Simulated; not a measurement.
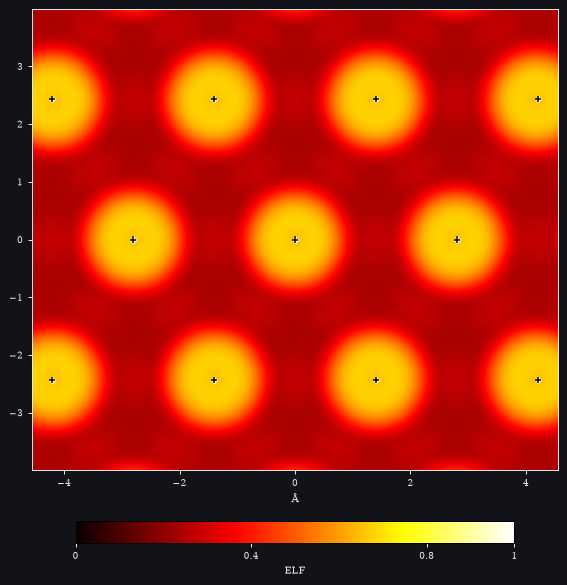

The ELF on a plane through atoms (crosses mark nuclei in the plane).

The calculation used DFT PBE, scalar-relativistic, plane waves, PAW.

Candidates:
A. Zn18O17 (cell with a defect), a = 7.76 Å, b = 7.76 Å, c = 7.76 Å, α = 78.63°, β = 78.63°, γ = 78.63°. 
B. Mg (cell with a defect), a = 7.57 Å, b = 7.57 Å, c = 7.57 Å, α = 78.91°, β = 78.91°, γ = 78.91°. 
C. Pt, a = 8.42 Å, b = 8.42 Å, c = 8.42 Å, α = 60.00°, β = 60.00°, γ = 60.00°. Space group Fm-3m; a cell that goes back to a database of computed crystals (as listed there, or changed since), not necessarily the ambient phase.

Which candidate gave the map?

Answer. Candidate C: Pt on the (010) plane of the calculation cell, which holds Pt. Pt–Pt (2.81 Å): the ELF is about 0.30 at the midpoint: no shared electron pair shows on this line.

Timing: 3 timed runs behind this (inputs of 17 to 35 atoms) took 27 s to 4 min of wall time each, on 4 threads of AMD EPYC (Zen 3) or Intel Xeon at 2.7 GHz. The hosts were shared, so the times are rough. The program was a development build.
